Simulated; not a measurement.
## WS2: single-point calculation

The run: single-point calculation of WS2 (slab, 12 atoms in the cell). Method and program: DFT PBE+D3(BJ), scalar-relativistic, plane waves, PAW, no spin polarisation.

The structure derives from an entry of the Crystallography Open Database. It belongs to a series of runs on one base structure; here: the slab at its places in the relaxed adsorbed structure. Figures and captions count atoms from 1; the log counts them from 0 in places.

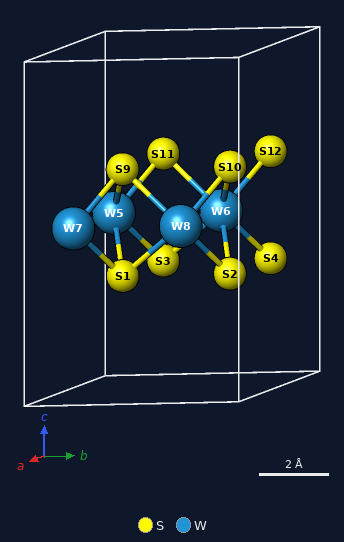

The input geometry (ball-and-stick view of the cell of the calculation, with the vacuum cut short, seen slightly off an axis; atoms are numbered from 1 in the order of the input). An atom can appear more than once, as a periodic image. Near neighbours in the periodic cell (some may lie outside the picture): S has 3 W at 2.41 Å; W has 6 S at 2.41 Å.

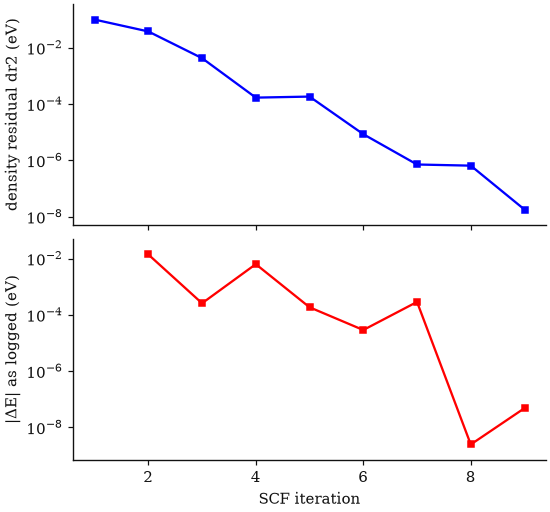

Convergence of the self-consistent field: density residual dr2 and size of the energy change against the SCF iteration. The residual falls almost steadily, with no more than small rises.

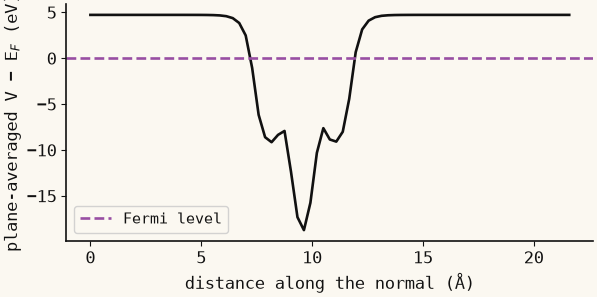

Plane average of the electrostatic potential energy of an electron across the cell, from the Fermi level. The vacuum level lies 4.72 eV above the Fermi level.

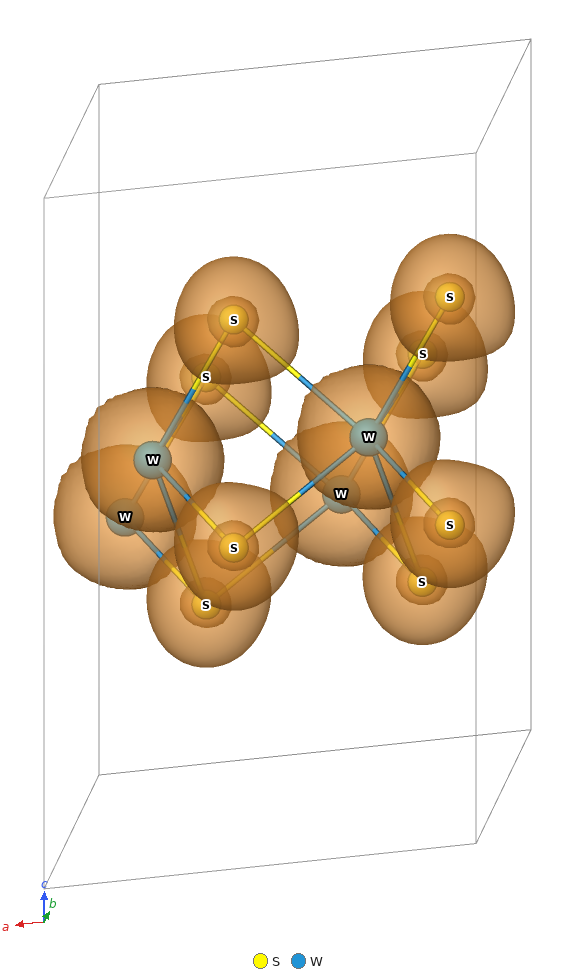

Isosurface of the valence charge density (pseudo) at 0.8 e/Å³ (orange), seen at an oblique angle. Sticks mark near contacts. At this value the density breaks into separate islands; it holds about 55 % of the electrons treated as valence (semicore included). It is pinched off along the W–S (2.41 Å) contacts. On the grid the lowest density along these lines, outside the cores, is 0.63 e/Å³ (W–S, 2.41 Å). In a PAW calculation such maps are meaningful between the atoms, not at the nuclei.

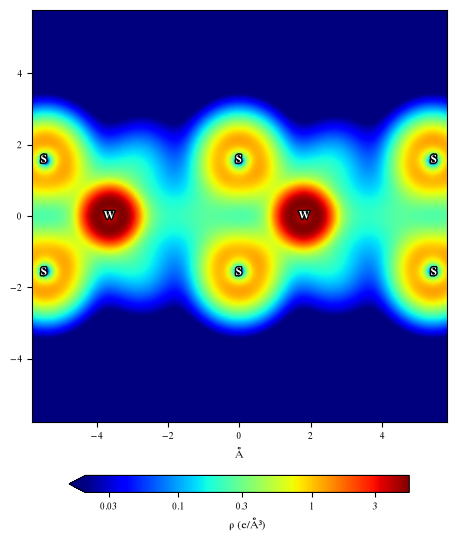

Valence pseudo-density on the (110) plane of the calculation cell, a cut from vacuum to vacuum. Atoms in the plane: S and W. W–S (2.41 Å): the density is about 0.63 e/Å³ at the midpoint. The density dies away to nearly zero in the vacuum.

The input that produced these results follows, with the program's output.

The input
```yaml
crystal:
  lattice:
    - [6.3144062686, 0.0, 0.0]
    - [-3.1572031343, 5.4684362384, 0.0]
    - [0.0, 0.0, 21.8901666289]
  atoms:
    - { symbol: S, position: [0.6666666667, 0.3333333333, 0.3654609001] }
    - { symbol: S, position: [0.6666666667, 0.8333333333, 0.3654609001] }
    - { symbol: S, position: [0.1666666667, 0.3333333333, 0.3654609001] }
    - { symbol: S, position: [0.1666666667, 0.8333333333, 0.3654609001] }
    - { symbol: W, position: [0.3329097942, 0.1665557515, 0.4375245515] }
    - { symbol: W, position: [0.3334457139, 0.6666404732, 0.4376089827] }
    - { symbol: W, position: [0.8335599292, 0.1663086118, 0.4373903875] }
    - { symbol: W, position: [0.833422399, 0.6671242638, 0.4375351697] }
    - { symbol: S, position: [0.666984814, 0.3329792099, 0.5092505163] }
    - { symbol: S, position: [0.6668474088, 0.8337662885, 0.5096156216] }
    - { symbol: S, position: [0.166200779, 0.3331132997, 0.5095944463] }
    - { symbol: S, position: [0.1666743087, 0.8333297288, 0.5096431173] }
basis:
  ecutwfc: 420
kpoints:
  mp_grid: { grid: [3, 3, 1] }
hamiltonian:
  xc: pbe
  dispersion: d3bj
scf:
  occupations: { method: gaussian, width: 0.05 }
output:
  forces: true
  eigenvalues: true
  write_density: true
  volumetric_format: npy
efield:
  axis: 3
  dipole_correction: true
  ramp_width: 0.04
```

Run as:
```bash
dft run input.yaml --threads 4 --pin off --max-ram 10240MiB --backend cpu --events-out ev --progress --plain --runs-dir out
```

What the program printed
```
Engine: dft, x86_64-unknown-linux-gnu
Pseudopotentials: kind: paw
Pseudopotential: S, paw, valence charge 6, recommended cutoff 420 eV (normal), S.paw
Pseudopotential: W, paw, valence charge 14, recommended cutoff 420 eV (normal), W.paw
Functional definition: PBE
  parameter kappa = 0.804
  parameter beta = 0.06672455060314922
  exchange = pbe_x(kappa = kappa, mu = beta*pi^2/3)
  correlation = pbe_c(beta = beta)
Crystal: 12 atoms, lattice volume = 755.866 Å³
Basis set: ecut = 420 eV, 14773 PW (Γ), exchange–correlation on 90×90×300 points (8 copies of the dense FFT grid, shifted against one another)
Bands: 64, of which v1, the nominal top of the filled ones, is band 52 counted from 1 (51 counted from 0)
Symmetry: 1 space group operations
Space group: P1 (ITA 1), of the structure as read, at distance tolerance 9.1e-5 Å
k-points: 5 of 9 (time reversal used)
Non-local potential: S, projectors of the file, l = 0: 2, l = 1: 2, l = 2: 2
Non-local potential: W, projectors of the file, l = 0: 3, l = 1: 2, l = 2: 2, l = 3: 1
PAW form: soft (Blöchl's): semilocal exchange-correlation on the pseudo side does not see the compensation charge
PAW one-centre angular grid: S, 110 points (default); XC on 64 Gauss nodes
PAW one-centre angular grid: W, 590 points (default); XC on 64 Gauss nodes
Initial density: superposition of atomic densities (neutral atoms: chi_scale 0, normalization atom), corrected by the library's trained network
Initial wavefunctions: pseudopotential atomic-orbital guess
Functional: x = pbe(κ = 0.804, μ = 0.2195149727645171), c = pbe(β = 0.06672455060314922)
SCF iter   1: F=—  HF=-48769.405774 eV  |F-HF|=—  |Δ(HF+E_count)|=         —  Δρ=3.17e-3  dr2=9.99e-2  ethr=1.77e-3  p=0.000 e·Å  D=4.47e-5 V/Å  ΔV_dip=-0.00 eV  dr2_dipole=3.73e-7  V_vac-E_F(+/−)=5.03/5.04 eV  ⟨swp⟩=9.0  Hψ=1735  notcnv=0
efield: sawtooth ramp at fractional position 0.9176 (placed from the atoms, in the widest stretch of the axis that holds none; the zero of the levels goes with the place), width 0.0400; the density the first Hamiltonian is built on has a dipole p = 0.000 e·Å; the dipole correction subtracts the counter field D = 4.47e-5 V/Å, which shifts the + side's vacuum level by -0.00 eV against the − side's; the planar-averaged density in the ramp window peaks in size at 1.5e-5 e/Å³
preconditioner: auto → Resta (q_TF=auto, 1.960 Å⁻¹)  ε∞=2.9  [insulator: Δε(μ)=1.930 eV  Ē_g=8.345 eV  σ=0.050 eV  W_gap=1.00  n_scr=78 (ndim 8)  ℏωp=11.5 eV  f_vac=0.688  D(μ)=0.00/eV (n_scr^D=0)  ε∞_Penn≈2.9  vacuum switching on, ρ_ref=5.1e-3 e/Å³]
SCF iter   2: F=—  HF=-48769.419731 eV  |F-HF|=—  |Δ(HF+E_count)|=   1.40e-2  Δρ=1.92e-3  dr2=3.78e-2  ethr=9.61e-5  p=-0.000 e·Å  D=-3.91e-5 V/Å  ΔV_dip=0.00 eV  dr2_dipole=5.92e-7  V_vac-E_F(+/−)=4.79/4.79 eV  ⟨swp⟩=3.4  Hψ=563  notcnv=0  defer=25
SCF iter   3: F=—  HF=-48769.419989 eV  |F-HF|=—  |Δ(HF+E_count)|=   2.58e-4  Δρ=1.09e-3  dr2=4.26e-3  ethr=3.64e-5  p=0.000 e·Å  D=1.92e-5 V/Å  ΔV_dip=-0.00 eV  dr2_dipole=1.65e-7  V_vac-E_F(+/−)=4.83/4.83 eV  ⟨swp⟩=2.0  Hψ=436  notcnv=0  defer=25
SCF iter   4: F=—  HF=-48769.426330 eV  |F-HF|=—  |Δ(HF+E_count)|=   6.34e-3  Δρ=1.77e-4  dr2=1.69e-4  ethr=4.10e-6  p=-0.000 e·Å  D=-9.83e-5 V/Å  ΔV_dip=0.00 eV  dr2_dipole=2.06e-6  V_vac-E_F(+/−)=4.74/4.74 eV  ⟨swp⟩=2.0  Hψ=475  notcnv=0  defer=25
SCF iter   5: F=—  HF=-48769.426517 eV  |F-HF|=—  |Δ(HF+E_count)|=   1.86e-4  Δρ=6.82e-5  dr2=1.84e-4  ethr=1.62e-7  p=0.001 e·Å  D=2.77e-4 V/Å  ΔV_dip=-0.01 eV  dr2_dipole=2.73e-5  V_vac-E_F(+/−)=4.72/4.73 eV  ⟨swp⟩=3.6  Hψ=740  notcnv=0  defer=25
SCF iter   6: F=—  HF=-48769.426488 eV  |F-HF|=—  |Δ(HF+E_count)|=   2.89e-5  Δρ=1.98e-5  dr2=8.51e-6  ethr=1.62e-7  p=-0.000 e·Å  D=-6.51e-5 V/Å  ΔV_dip=0.00 eV  dr2_dipole=5.18e-7  V_vac-E_F(+/−)=4.72/4.72 eV  ⟨swp⟩=2.0  Hψ=405  notcnv=0  defer=25
SCF iter   7: F=—  HF=-48769.426200 eV  |F-HF|=—  |Δ(HF+E_count)|=   2.88e-4  Δρ=6.63e-6  dr2=7.13e-7  ethr=8.18e-9  p=-0.000 e·Å  D=-1.84e-5 V/Å  ΔV_dip=0.00 eV  dr2_dipole=9.24e-10  V_vac-E_F(+/−)=4.72/4.72 eV  ⟨swp⟩=2.2  Hψ=476  notcnv=0  defer=25
SCF iter   8: F=—  HF=-48769.426200 eV  |F-HF|=—  |Δ(HF+E_count)|=   2.47e-9  Δρ=5.05e-6  dr2=6.49e-7  ethr=9.62e-11  p=-0.000 e·Å  D=-3.37e-5 V/Å  ΔV_dip=0.00 eV  dr2_dipole=4.68e-8  V_vac-E_F(+/−)=4.72/4.72 eV  ⟨swp⟩=14.4  Hψ=1864  notcnv=0
SCF iter   9: F=-48769.426200 eV  HF=-48769.426200 eV  |F-HF|=9.87e-9  |Δ(HF+E_count)|=   4.82e-8  Δρ=1.28e-6  dr2=1.79e-8  ethr=9.62e-11  p=-0.000 e·Å  D=-2.34e-5 V/Å  ΔV_dip=0.00 eV  dr2_dipole=6.55e-10  V_vac-E_F(+/−)=4.72/4.72 eV  ⟨swp⟩=4.2  Hψ=1265  notcnv=0
SCF 1 converged in 9 iterations: F = -48769.426200 eV  dr2 = 1.79e-8
  greatest PAW one-centre occupation: 1.000 electrons in one spin orbital (limit 2), on the W atom at site 4 (counted from 0), in its partial waves of l = 0
SCF converged after 9 iterations
Free energy (F): -48769.426200 eV
Harris-Foulkes:  -48769.426200 eV  (|F-HF|=9.87e-9)
Internal energy: -48769.426200 eV  (E = F + TS)
E sigma→0 (E₀):  -48769.426200 eV
Fermi energy:    0.008397 eV
Dipole field:    D = -0.000006 V/Å  (p = -0.000024 e·Å, saw-weighted, corrected)
Work function:   Φ+ = 4.7168 eV   Φ− = 4.7167 eV
Levels:          The Fermi level and band energies are counted from a zero that moves with the ramp; work functions are not
--- Per-component energies (eV) ---
  E_band       = -1996.497486
  E_kinetic    = 2665.624875
  E_local      = -72410.903152  (includes V_loc(G=0)·N_el)
  E_nonlocal   = 229.186853
  E_hartree    = 34860.007161
  E_xc         = -1848.625709
  E_vxc        = -1660.025452  (∫ρ·V_xc dr)
  E_paw        = -39052.540242  (= ΣΔE_a)
  E_vpaw       = -540.400174  (= ΣTr[D̂ρ^β])
  E_aug_tail   = -0.000249  (compensation charges beyond the density's cutoff)
  E_efield     = 0.000000  (sawtooth field / dipole correction)
  E_vefield    = -0.000001  (∫n·V_field dr)
  E_ewald      = 26791.551605
  E_disp       = -3.727341  (pairwise vdW)
  E_smearing   = -0.000000  (= −TS)
  E_closure    = -0.000000  (closes the sum)
  Σ components = -48769.426200   (vs F -48769.426200, Δ=0.00e0)
--- Forces (eV/Å), atoms counted from 1 ---
  atom   1  S     -0.00997305     0.00695283     0.01297762
  atom   2  S     -0.00832512    -0.02169954    -0.01301929
  atom   3  S      0.01236677     0.01782111    -0.00914429
  atom   4  S      0.00728405    -0.00510456     0.02118836
  atom   5  W      0.04844466     0.00089239    -0.01768453
  atom   6  W     -0.02667343     0.00608166    -0.03824172
  atom   7  W     -0.04617624     0.03748560     0.01617353
  atom   8  W      0.02907019    -0.04855919    -0.02113621
  atom   9  S     -0.03305373     0.01992839     0.06412353
  atom  10  S      0.00775060    -0.02466257    -0.00065049
  atom  11  S      0.02538771     0.00683133    -0.00038526
  atom  12  S     -0.00610263     0.00403249    -0.01427718
  max |Σ_I F_I| component: 7.59e-5 eV/Å
--- Band table (eV; the first three rows and the last of 5) ---
  k-point 0: bands = ["-74.8824", "-74.8643", "-74.8641", "-74.8621", "-39.3589", "-39.3583", "-39.3574", "-39.1813", "-39.1142", "-39.1139", "-39.1135", "-39.0838", "-39.0828", "-39.0818", "-38.9976", "-38.9975", "-15.7937", "-14.1610", "-13.5979", "-13.5964", "-13.5945", "-13.3798", "-13.3749", "-13.3694", "-7.5075", "-7.5071", "-7.5059", "-7.3851", "-6.1824", "-6.1793", "-6.1771", "-5.4178", "-5.4153", "-5.4143", "-4.3555", "-4.3535", "-4.3528", "-3.7660", "-3.7658", "-3.1650", "-3.1628", "-3.1581", "-3.1390", "-2.5181", "-2.5174", "-2.1677", "-2.1657", "-2.1578", "-1.9080", "-1.9074", "-1.9044", "-1.0985", "1.9875", "1.9878", "2.0023", "2.0074", "2.0100", "2.1184", "2.1187", "2.4153", "2.4172", "2.4196", "3.0743", "3.0942"]
  k-point 1: bands = ["-74.8778", "-74.8684", "-74.8642", "-74.8626", "-39.3136", "-39.3128", "-39.2700", "-39.1645", "-39.1308", "-39.1297", "-39.1295", "-39.1141", "-39.1137", "-39.0898", "-39.0616", "-39.0190", "-15.3405", "-14.2738", "-13.9915", "-13.6226", "-13.6205", "-13.6029", "-13.3565", "-13.3539", "-6.9602", "-6.9582", "-6.8634", "-6.7723", "-6.2494", "-6.2458", "-5.5218", "-5.4733", "-5.2400", "-5.2365", "-4.7758", "-4.4955", "-4.4917", "-4.1661", "-4.0089", "-3.7541", "-3.7509", "-3.3319", "-3.1345", "-2.9941", "-2.9846", "-2.9331", "-2.4982", "-2.3812", "-2.2009", "-1.5725", "-1.5566", "-1.3862", "1.3837", "1.6180", "1.6214", "1.6369", "1.6677", "1.7913", "1.8962", "2.4359", "2.4369", "2.6978", "2.7063", "2.7101"]
  k-point 2: bands = ["-74.8778", "-74.8684", "-74.8643", "-74.8626", "-39.3135", "-39.3130", "-39.2700", "-39.1645", "-39.1308", "-39.1298", "-39.1293", "-39.1142", "-39.1136", "-39.0898", "-39.0616", "-39.0190", "-15.3405", "-14.2738", "-13.9915", "-13.6230", "-13.6201", "-13.6029", "-13.3556", "-13.3547", "-6.9597", "-6.9587", "-6.8633", "-6.7723", "-6.2490", "-6.2463", "-5.5218", "-5.4733", "-5.2393", "-5.2372", "-4.7758", "-4.4950", "-4.4921", "-4.1662", "-4.0088", "-3.7536", "-3.7514", "-3.3319", "-3.1345", "-2.9929", "-2.9859", "-2.9330", "-2.4982", "-2.3813", "-2.2010", "-1.5702", "-1.5588", "-1.3862", "1.3836", "1.6184", "1.6219", "1.6361", "1.6679", "1.7912", "1.8963", "2.4357", "2.4372", "2.6978", "2.7067", "2.7101"]
  k-point 4: bands = ["-74.8778", "-74.8684", "-74.8641", "-74.8626", "-39.3139", "-39.3125", "-39.2701", "-39.1645", "-39.1308", "-39.1306", "-39.1286", "-39.1139", "-39.1139", "-39.0898", "-39.0617", "-39.0190", "-15.3405", "-14.2738", "-13.9915", "-13.6218", "-13.6215", "-13.6028", "-13.3602", "-13.3501", "-6.9619", "-6.9565", "-6.8632", "-6.7724", "-6.2488", "-6.2466", "-5.5219", "-5.4731", "-5.2402", "-5.2364", "-4.7757", "-4.4936", "-4.4933", "-4.1665", "-4.0088", "-3.7560", "-3.7492", "-3.3320", "-3.1340", "-2.9946", "-2.9838", "-2.9336", "-2.4981", "-2.3813", "-2.2012", "-1.5765", "-1.5523", "-1.3864", "1.3833", "1.6148", "1.6212", "1.6414", "1.6665", "1.7921", "1.8966", "2.4352", "2.4378", "2.6979", "2.7078", "2.7093"]
```

Summary

```tsv
quantity	value
outcome	converged
electrons treated	104
free energy	−48769.4262 eV
vacuum level above the Fermi level, top face	4.72 eV
vacuum level above the Fermi level, bottom face	4.72 eV
Fermi energy	0.008 eV
gap on the k-point mesh	1.93 eV
vacuum level above the Fermi level (upper face)	4.72 eV
largest force (length of the vector)	0.075 eV/Å
hardware	4 threads of Intel Xeon @ 2.50GHz (Skylake/Cascade Lake), 189 GiB of memory available, shared host
wall time	18 s (CPU time 64 s)
peak memory	1.3 GiB
```

Remarks

Spin–orbit coupling is left out, which matters for W.
